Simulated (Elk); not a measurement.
**Energy of NaI along an even scaling of the cell**

System: NaI (Fm-3m, 2 atoms in the cell).
Method: Kohn-Sham DFT of a periodic cell, PBEsol, APW+lo converged, no spin polarisation (Elk 11.2.3 (patched build)).

The 7 runs differ only in the geometry, by an even scaling of the cell at fixed fractional positions. The structure derives from an entry of the Crystallography Open Database.

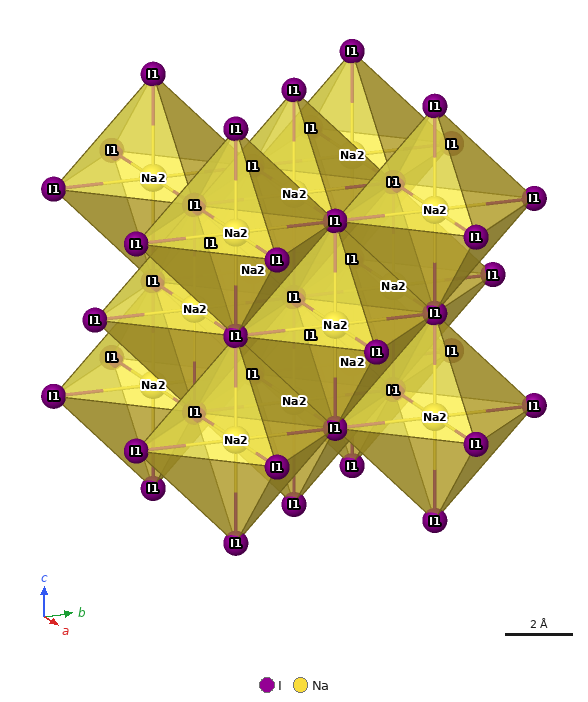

Figure 1. The structure of run 4 (polyhedral view of the cell 4 times as large as that of the calculation, set on its symmetry axes, seen slightly off an axis; polyhedra are completed across the faces of the cell; atoms are numbered from 1 in the order of the input). An atom can appear more than once, as a periodic image.

### Input of run 4
```
tasks
  0

xctype
  22

rgkmax
  10.0

gmaxvr
  20.0

lmaxapw
  10

lmaxo
  8

nrmtscf
  1.5

nxlo
  2

lorbcnd
  .true.

nempty
  8

epspot
  1e-06

epsengy
  1e-05

maxscl
  120

stype
  3

swidth
  0.001837466

tforce
  .true.

sppath
  './'

avec
  0.00000000000 6.11590962974 6.11590962974
  6.11590962974 0.00000000000 6.11590962974
  6.11590962974 6.11590962974 0.00000000000

atoms
  2
  'I.in'
  1
  0.5000000000 0.5000000000 0.5000000000   0.000 0.000 0.000
  'Na.in'
  1
  0.0000000000 0.0000000000 0.0000000000   0.000 0.000 0.000

ngridk
  7 7 7
```

Command:
```bash
OMP_NUM_THREADS=2 elk
```

Lattice vectors (Å) and fractional positions of run 4:
```
   0.000000    3.236400    3.236400
   3.236400    0.000000    3.236400
   3.236400    3.236400    0.000000
I   0.500000  0.500000  0.500000
Na  0.000000  0.000000  0.000000
```

Run 3 has the same physical settings and fractional positions; its lattice vectors (Å) are:
```
   0.000000    3.214679    3.214679
   3.214679    0.000000    3.214679
   3.214679    3.214679    0.000000
```

### Results, with one run withheld

```tsv
run	volume per atom (Å³)	free energy per atom, from the lowest run given (meV)	gap on the mesh (eV)
1	31.865	1.47	3.67
2	32.543	0.00	3.61
3	33.221	?	?
4	33.899	1.59	3.51
5	34.577	4.34	3.46
6	35.255	8.14	3.41
7	35.933	12.94	3.37
```

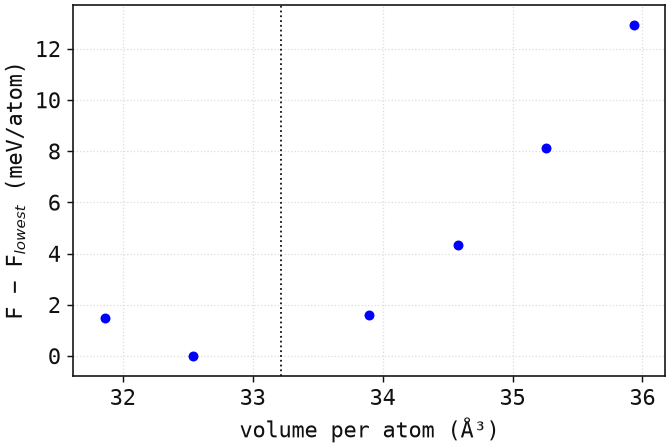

Figure 2. Free energy per atom of the runs given; the dotted line marks run 3.

What should run 3 give?

A cubic polynomial in V^(−2/3) (the Birch–Murnaghan form), fitted to the 6 runs given, misses them by at most 0.01 meV per atom. With x = V^(−2/3) − 0.09536 Å⁻², it reads F = 1.7901 − 1769.5 x + 4.0158e+05 x² + 1.9043e+06 x³ (meV per atom). At run 3 it gives 0.10 meV per atom, and the run itself gives 0.10. The fit has its minimum at 32.832 Å³ per atom, where V d²F/dV² gives 17.1 GPa: the bulk modulus at this level, since symmetry fixes the shape and the positions. The gap on the mesh goes, without turning, from 3.67 eV in run 1 to 3.37 eV in run 7; run 3 has 3.56 eV. These are gaps of this functional on this mesh, which can miss the band edges; they aren't the measured gap.

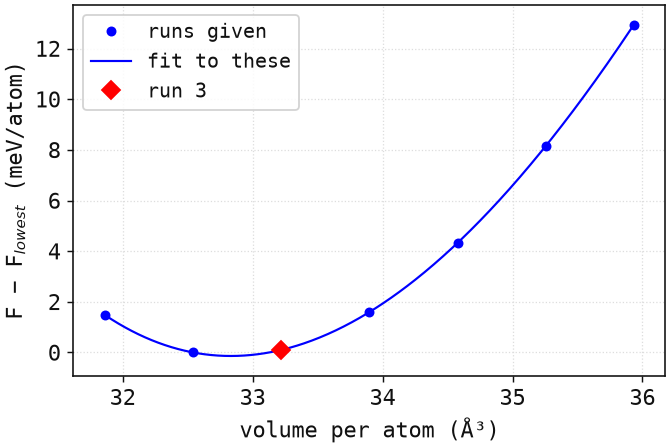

Figure 3. The fit and the withheld run.

### End of the output (run 3)
```
[...]
 core                        :    38.00000000
 valence                     :    26.00000000
 interstitial                :    2.996495158
 muffin-tins (core leakage)
  species : 1 (I)
   atom 1                    :    50.98612810     (  0.2018608224E-03)
  species : 2 (Na)
   atom 1                    :    10.01737674     ( -0.3368542498E-06)
 total in muffin-tins        :    61.00350484
 total calculated charge     :    63.99979600
 total charge                :    64.00000000
 error                       :   0.2039992399E-03

┌──────────────────────────────┐
│ Self-consistent loop stopped │
└──────────────────────────────┘

Warning : core states of species 1 leak from the muffin-tin :   0.2018608224E-03

Wrote STATE.OUT

Warning : forces can be off the total's slope at a low rgkmax or by a GGA

Forces :
 species :    1 (I)
  atom :    1
   Hellmann-Feynman          :     0.00000000   -0.00000000   -0.00000000
   IBS                       :    -0.00000000    0.00000000    0.00000000
   total force               :     0.00000000    0.00000000    0.00000000
   total magnitude           :     0.00000000
 species :    2 (Na)
  atom :    1
   Hellmann-Feynman          :     0.00000000    0.00000000    0.00000000
   IBS                       :    -0.00000000   -0.00000000   -0.00000000
   total force               :    -0.00000000   -0.00000000   -0.00000000
   total magnitude           :     0.00000000
```

Warnings of the run: core states of species 1 leak from the muffin-tin; forces can be off the total's slope: 2 to 8 per cent in diamond at rgkmax 7 and under, 4e-4 Ha/bohr in iron by PBE: check them with a larger rgkmax.

Timing: 7 timed runs behind this (PBEsol equation of state; inputs of 2 atoms) took 46 to 54 s of wall time each (median 49 s), on 2 threads of Arm Neoverse V1. The hosts were shared with other jobs, which can slow a run.
